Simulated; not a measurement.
Al$_{2}$O$_{3}$

```xyz
10
Lattice="4.7638 0.0000 0.0000 0.0000 9.7599 0.0000 0.0000 0.0000 3.0497" Properties=species:S:1:pos:R:3 pbc="T T T"
Al    0.2948    8.0919    0.0000
Al    4.4691    1.6680    0.0000
Al    2.6767    6.5479    1.5249
Al    2.0871    3.2120    1.5249
O     2.3819    4.8799    1.5249
O     1.1309    7.5305    1.5249
O     1.2510    2.6506    0.0000
O     3.5129    7.1093    0.0000
O     0.0000    0.0000    0.0000
O     3.6329    2.2294    1.5249
```

Space group Pnnm; a structure from a database of computed crystals, not necessarily the ambient phase.

These are results of Kohn-Sham DFT of a periodic cell, RPBE, built-in PAW, not measurements.

What will maps of the valence pseudo-density and electron localisation function show?

Al–O (1.69 Å): ρ is about 0.87 e/Å³ halfway; the ELF peaks at about 0.85 in the valence shell of O, 0.7 Å from its nucleus, and is about 0.80 at the midpoint.
Al–O (1.83 Å): ρ is about 0.67 e/Å³ halfway; the ELF peaks at about 0.85 in the valence shell of O, 0.7 Å from its nucleus, and is about 0.85 at the midpoint.

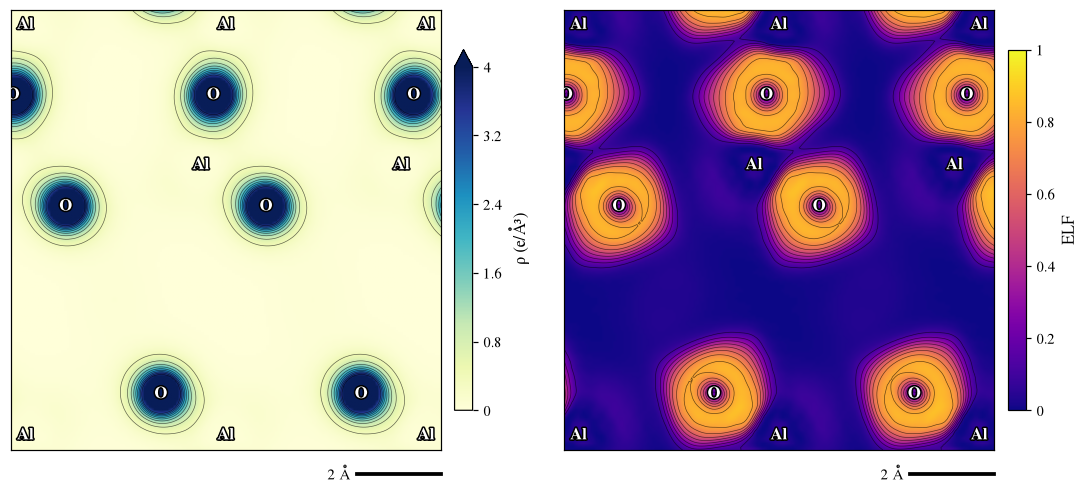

Computed valence pseudo-density and electron localisation function on the (001) plane of the conventional cell, in this order. 

Core electrons are frozen (PAW), and the valence fields are smoothed inside the atomic spheres.

Cost: a run of the RPBE cell relaxation behind this (10 atoms in its input) took 30 s (wall time) on 4 threads of Arm Neoverse V2, with a peak memory of 0.53 GiB. Launch command: `dft run input.yaml --threads 4 --pin off --max-ram 11264MiB --backend cpu --events-out ev --progress --plain --runs-dir out`. The host was shared with other jobs. The program was a development build.
